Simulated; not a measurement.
Consider CdS.

```yaml
crystal:
  lattice:
    - [4.17020, 0.00000, 0.00000]
    - [-2.08510, 3.61150, 0.00000]
    - [0.00000, 0.00000, 6.78590]
  atoms:
    - { symbol: Cd, position: [0.66667, 0.33333, 0.50023] }
    - { symbol: Cd, position: [0.33333, 0.66667, 0.00023] }
    - { symbol: S, position: [0.66667, 0.33333, 0.87677] }
    - { symbol: S, position: [0.33333, 0.66667, 0.37677] }
```

Space group P6₃mc; a structure from a database of computed crystals, not necessarily the ambient phase.

All numbers below come from DFT PBE, scalar-relativistic, plane waves, PAW.

Question: Predict the valence pseudo-density and electron localisation function between the atoms.

Answer: Cd–S (2.55 Å): the density is about 0.4 e/Å³ at the midpoint; the ELF peaks at about 0.90 in the valence shell of S, 0.8 Å from its nucleus, and is about 0.30 at the midpoint.

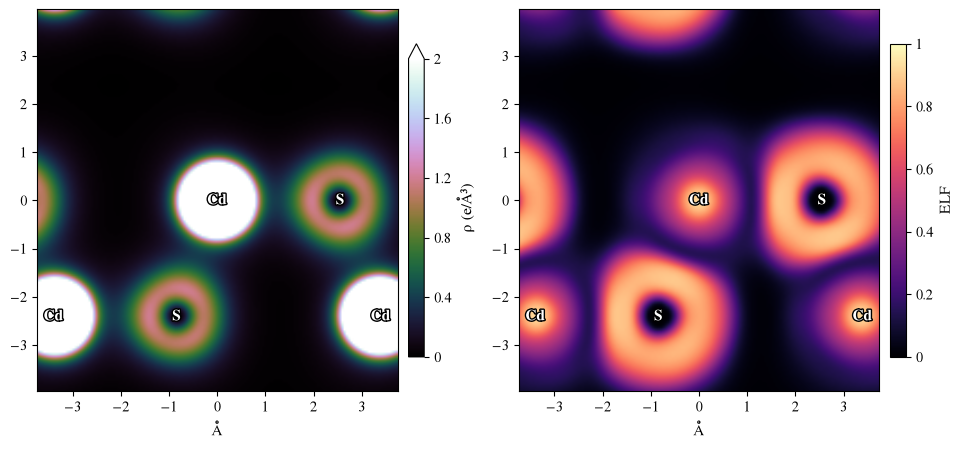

Computed valence pseudo-density and electron localisation function on the (110) plane of the conventional cell, in this order. 

The density is the valence pseudo-density of a PAW calculation; it isn't the true density close to the nuclei.

Run time: the run behind this (4 atoms in its input) took 70 s of wall time on one thread of Arm Neoverse N1. Command: `dft run input.yaml --threads 1 --pin off --max-ram 2560MiB --backend cpu --events-out ev --progress --plain --runs-dir out`. The host was shared with other jobs. The program was a development build.
